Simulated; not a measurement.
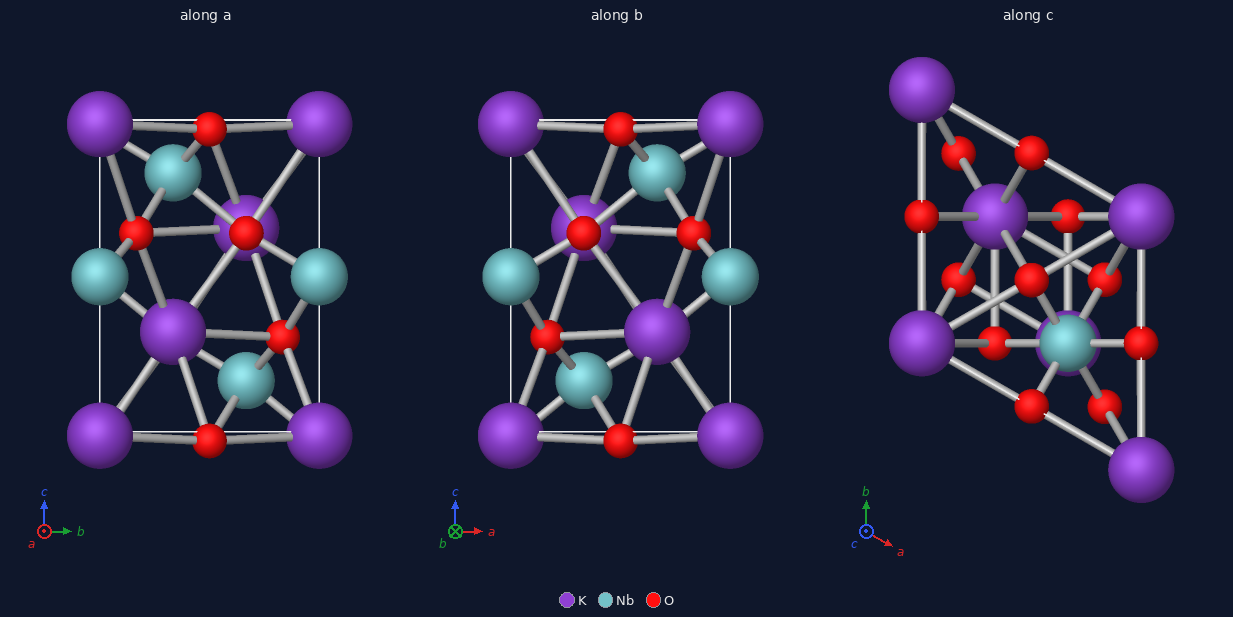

An orthographic ball-and-stick view of the structure, along the a axis, along the b axis and along the c axis. The lines enclose the conventional unit cell; boundary atoms appear with their images.

The box has a = 5.72 Å, b = 5.72 Å, c = 7.03 Å, α = 90.00°, β = 90.00°, γ = 120.00°.

The composition is KNbO3.

Q: Which Bravais lattice does it have?

A: Rhombohedral (trigonal R) lattice; the crystal system is trigonal.

Q: State the space group and its number.

A: R3m (No. 160), with K on 3a, Nb on 3a and O on 9b.

Q: What is Nb bonded to?

A: Each Nb has six O in a distorted octahedral arrangement at about 1.9 to 2.1 Å.

Q: Describe the connectivity.

A: The bonds build a three-dimensional framework.

Provenance: a structure listed in the Materials Project. Earlier steps of the study may have refined or changed the cell and positions. A calculation with the program used it as input.

At this level of theory the cell isn't at rest (stretched, at -10 GPa), so its distances can differ from those at equilibrium, the more so the softer the solid.

The LDA single point behind this (5 atoms in its input) took 4.3 s on one thread (processor not recorded). The program was a development build.
